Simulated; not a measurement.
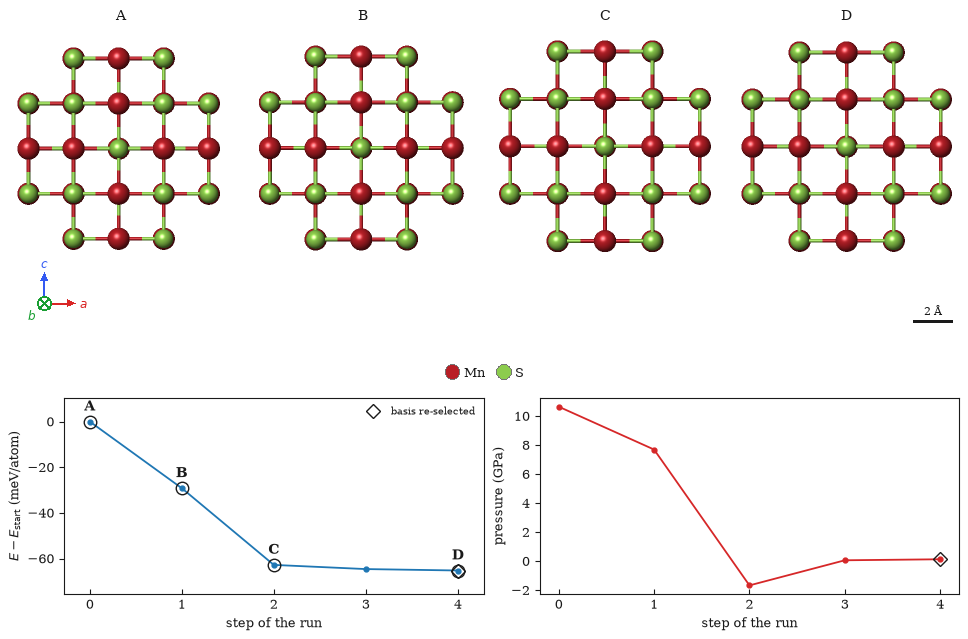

Frames of a relaxation of a crystal of MnS (a generated structure, set up in Fm-3m) (coarse preliminary run), marked on the history of the run. Style: ball-and-stick. Shown: the conventional cell (4 times the calculation's cell), along the b axis. Lengths and directions refer to the drawn axes.

Case: Zr → Mn on all its sites, cell and atoms relaxed.

The calculation used DFT PBEsol, scalar-relativistic, plane waves, PAW. (plane-wave cutoff 420 eV; k-point mesh 8 × 8 × 8; occupations gaussian; smearing width 0.1 eV; collinear spin; cell and atoms relaxed; force threshold 0.05 eV/Å; at most 60 steps)

Question: Describe the path.

Answer: The energy falls by 65.3 meV per atom in 3 accepted moves (4 points after the start). All forces vanish by symmetry, so only the cell relaxes. The pressure goes from 10.65 to 0.13 GPa. The SCF was repeated once at an unchanged geometry on a basis and grid sized afresh for the cell, which shifted the energy by 0.6 meV per atom at most. The atoms keep their places relative to the cell (all moves are under 0.005 Å). The volume changes by +13.9 %, with a = b = c 4.710 → 4.919 Å (+4.4 %). Near-neighbour distances that change, for instance: Mn–S 2.355 → 2.459 Å. The space group stays Fm-3m (No. 225). The run took 13 s on 1 thread of Oxide Virtual Turin-like Processor (Zen 5) (shared host), peak memory 0.36 GiB. From step 0 to 1: volume +4.0 %, energy −29.2 meV per atom. From step 1 to 2: volume +11.8 %, energy −33.6 meV per atom. From step 2 to 4: volume −2.1 %, energy −2.5 meV per atom.

| step | E − E(0), meV/atom | pressure, GPa | volume, Å³/atom | note |
| --- | --- | --- | --- | --- |
| 0 | 0.00 | 10.65 | 13.062 |  |
| 1 | -29.20 | 7.69 | 13.591 |  |
| 2 | -62.80 | -1.67 | 15.189 |  |
| 3 | -64.63 | 0.06 | 14.877 |  |
| 4 | -65.25 | 0.13 | 14.877 | same geometry, new basis |
